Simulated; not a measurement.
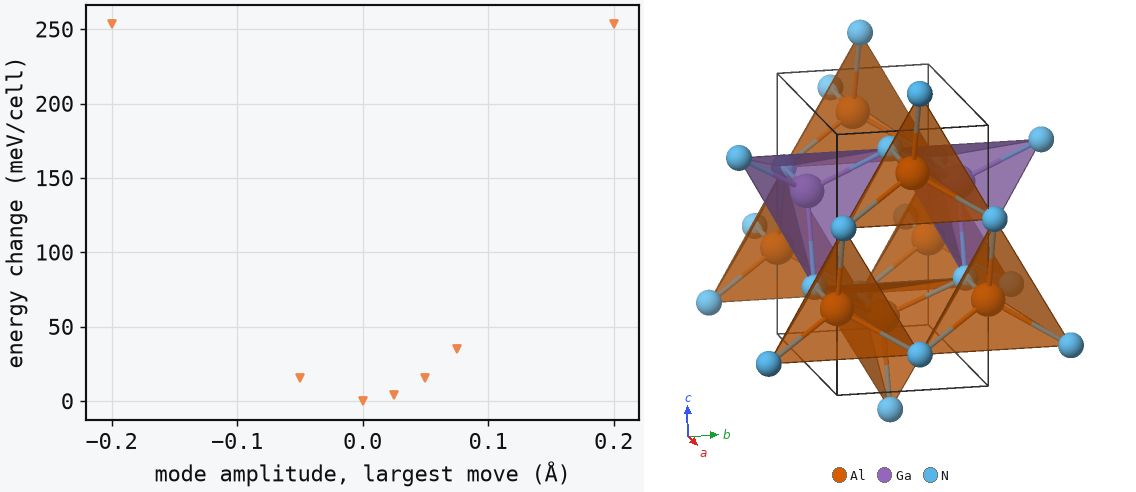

The figure shows the energy change against mode amplitude for Al₃GaN₄, space group Pm (No. 6). The cell is drawn beside the plot.

Structure:
```yaml
crystal:
  lattice:
    - [5.04341, 0.00000, 0.00011]
    - [0.00000, 3.13007, 0.00000]
    - [-0.00324, 0.00000, 5.41799]
  atoms:
    - { symbol: Al, position: [0.50023, 0.50000, 0.16733] }
    - { symbol: Al, position: [0.00092, 0.50000, 0.83481] }
    - { symbol: Al, position: [0.00109, 0.00000, 0.33169] }
    - { symbol: Ga, position: [0.49942, 0.00000, 0.66620] }
    - { symbol: N, position: [0.11117, 0.00000, 0.66633] }
    - { symbol: N, position: [0.12245, 0.50000, 0.16716] }
    - { symbol: N, position: [0.62512, 0.50000, 0.84019] }
    - { symbol: N, position: [0.62319, 0.00000, 0.32629] }
```

Displacement pattern for amplitude 1 (x, y, z for each atom, in the order of the cell):
```csv
atom,x,y,z
Al1,0.00,-0.51,0.00
Al2,0.00,-0.29,0.00
Al3,0.00,-1.00,0.00
Ga4,0.00,0.91,0.00
N5,0.00,-0.27,0.00
N6,0.00,-0.95,0.00
N7,0.00,0.64,0.00
N8,0.00,-0.48,0.00
```

Method: a normal mode of the cell frozen into a crystal at growing amplitude, by plane-wave density functional theory with PAW datasets, free energies less that of the undisturbed cell; scalar-relativistic. Level: PBEsol, no spin polarisation.

```tsv
setting	value
wave cutoff	420 eV
k mesh	6×8×4
occupations	Gaussian
smearing width	0.05 eV
k shift	(0, 0, 0) (mesh steps)
start	relaxed
```

The points at mode amplitude −0.15, −0.05, 0.1 and 0.2 follow from computed ones by symmetry.

The points at mode amplitude −0.150 Å, −0.100 Å, 0.100 Å, 0.125 Å, 0.150 Å and 0.175 Å are left out of the plot. What values does the calculation give there?

```
mode amplitude, largest move (Å)  energy change (meV/cell)
                          -0.150                     142.0
                          -0.100                      62.9
                           0.100                      62.9
                           0.125                      98.4
                           0.150                     142.0
                           0.175                     193.6
```

Cost: 9 of the runs behind this (PBEsol single point; inputs of 8 atoms) took 3.2 to 4.5 s of wall time each (median 3.5 s), on 2 threads of AMD EPYC 9R45 (Zen 5). Launch command: `dft run input.yaml --threads 2 --pin off --max-ram 5120MiB --backend cpu --events-out ev --progress --plain --runs-dir out`. The hosts were shared, so the times are rough. The program was a development build.
